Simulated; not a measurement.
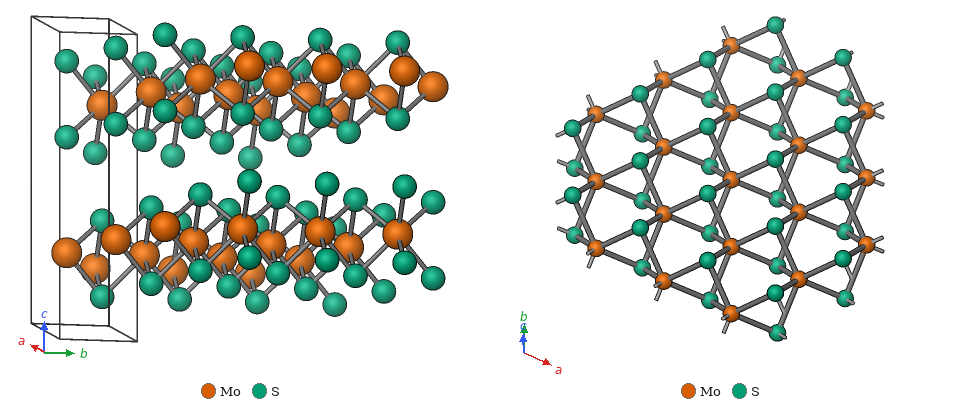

Left: the structure. Right: its underlying net. Nodes are coloured by element. One layer is drawn. Edges to nodes outside the piece are drawn as stubs.

MoS₂ (space group P6_3/mmc, No. 194): the geometry relaxed with DFT PBEsol, scalar-relativistic, plane waves, PAW.

Bonds are taken as Mo–S below 2.7 Å. The graph is simplified in the usual way: terminal and isolated atoms are pruned, two-connected atoms become edges.

The result is a binodal (3,6)-connected, two-periodic (layers) net: S is a 3-connected node; Mo is a 6-connected node, in the ratio 2:1. It is the net of the trigonal-prismatic layers of 2H-MoS2. The layers lie parallel to (001).

```csv
node,links,point symbol,coordination sequence
S,3,4³,3 13 9 24 15 36 21 48
Mo,6,4³·6¹²,6 6 18 12 30 18 42 24
```

Timing: a run of the PBEsol cell relaxation behind this (6 atoms in its input) took 36 s of wall time on one thread of Intel Xeon 6975P-C (Granite Rapids), with a peak memory of 0.47 GiB. The host was shared with other jobs. The program was a development build.
